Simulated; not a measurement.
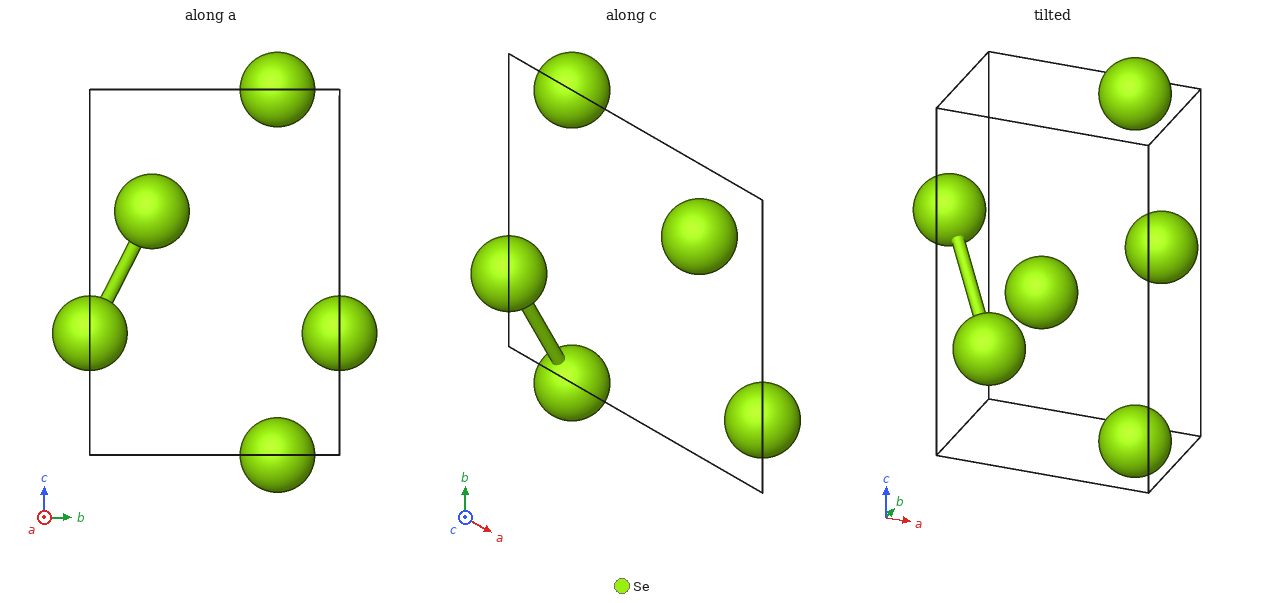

Figure: ball-and-stick view along the a axis, along the c axis and slightly off an axis. One conventional unit cell is framed, with atoms on its boundary repeated.

What is the cell content?

3 (selenium), counting shared atoms by their share.

What kind of lattice is this?

Primitive hexagonal lattice; the crystal system is trigonal.

Determine the space group.

P3_121 (No. 152), with Se on 3a.

Describe the bonded network.

The bonds build Se chains along [001].

Source of the structure: a structure as deposited in the Crystallography Open Database. Relaxation method: unnamed code, DFT PBEsol, scalar-relativistic, plane waves, PAW.

Cost: the PBEsol cell relaxation behind this (3 atoms in its input) took 21 s of wall time on one thread (processor not recorded). The program was a development build.
